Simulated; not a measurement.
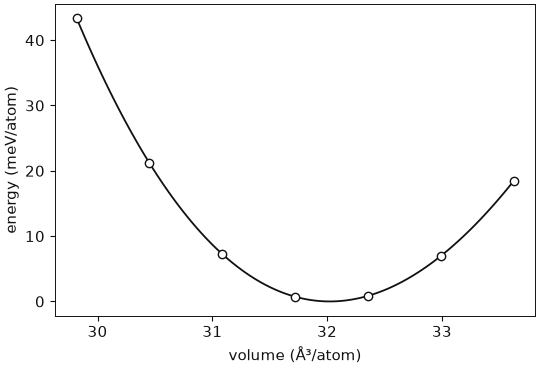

The plot gives the computed energy against volume for MoS₂, space group P-3m1 (No. 164).

The given structure:
```cif
data_structure
_symmetry_space_group_name_H-M 'P 1'
_symmetry_Int_Tables_number 1
_cell_length_a 3.1845
_cell_length_b 3.1845
_cell_length_c 21.6705
_cell_angle_alpha 90.000
_cell_angle_beta 90.000
_cell_angle_gamma 120.000
_cell_volume 190.32
loop_
_atom_site_label
_atom_site_type_symbol
_atom_site_fract_x
_atom_site_fract_y
_atom_site_fract_z
_atom_site_occupancy
Mo1 Mo 0.33333 0.66667 0.85116 1
Mo2 Mo 0.66667 0.33333 0.14884 1
S1 S 0.66667 0.33333 0.77963 1
S2 S 0.33333 0.66667 0.07725 1
S3 S 0.66667 0.33333 0.92275 1
S4 S 0.33333 0.66667 0.22037 1
```

Computed with an electronic-structure code: plane-wave DFT, no spin polarisation; energies at scaled volumes of the given cell, shape and fractions fixed, counted from the fit's minimum, third-order Birch-Murnaghan fit. Level: PBE.

k mesh 10×10×2; occupations Fermi–Dirac; smearing width 0.05 eV; potentials built-in PAW accurate; wave cutoff 640 eV; density cutoff 2560 eV.

From this curve and the settings, what does the calculation give for the pressure at the same points?

The pressure falls from 6.72 GPa at volume 29.82 Å³/atom to −3.53 GPa at 33.62 Å³/atom, and changes sign near 32.03 Å³/atom.

```csv
volume (Å³/atom),pressure (GPa)
29.82,6.72
30.45,4.52
31.09,2.55
31.72,0.78
32.36,-0.81
32.99,-2.24
33.62,-3.53
```

Keep in mind: the atomic fractions, and in a volume scan the shape, are frozen while scaling, which makes layered, chain and framework solids too stiff.

Time and hardware: the PBE equation of state behind this (6 atoms in its input) took 89 s (wall time) on 2 threads of AMD EPYC 7B13 (Zen 3). The host was shared, and the program was a development build.
